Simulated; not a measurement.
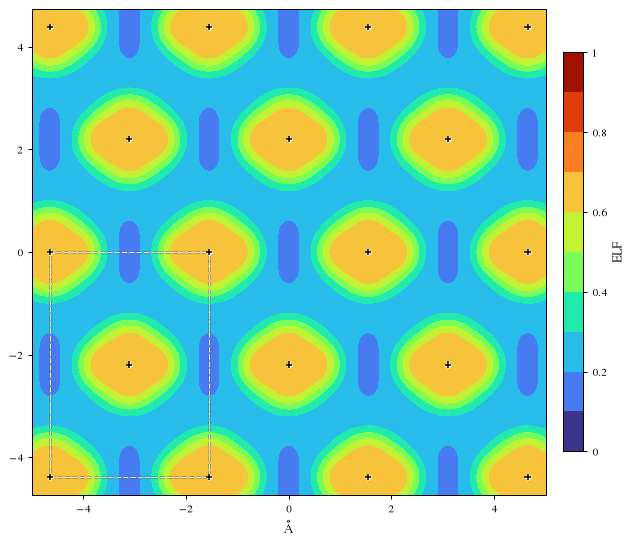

The electron localisation function on a plane through atoms (crosses mark nuclei in the plane).

Theory: Kohn-Sham DFT of a periodic cell, HSE06, built-in PAW.

Candidates:
A. Pt, a = 3.10 Å, b = 3.10 Å, c = 3.10 Å, α = 90.00°, β = 90.00°, γ = 90.00°. Space group Im-3m; a structure from a database of computed crystals, not necessarily the ambient phase; computed pressure about 8 GPa in this cell.
B. MnPt, a = 2.81 Å, b = 2.81 Å, c = 3.64 Å, α = 90.00°, β = 90.00°, γ = 90.00°. Space group P4/mmm; computed pressure about 12 GPa in this cell; spin-polarised.
C. TiAl, a = 2.89 Å, b = 2.89 Å, c = 4.14 Å, α = 90.00°, β = 90.00°, γ = 90.00°. Space group P4/mmm; computed pressure about −8 GPa in this cell.

> Which candidate gave the map?

Candidate A: Pt on the (11̄0) plane of the conventional cell, which holds Pt. Pt–Pt (2.69 Å): the ELF is about 0.30 at the midpoint (no localised pair shows between them).

Run times: 3 timed runs behind this (HSE06 single point) took 11 to 22 s of wall time each, on one NVIDIA H100 GPU, with 2 threads of AMD EPYC 7R13 (Zen 3). The hosts were shared, so the times are rough. The program was a development build.
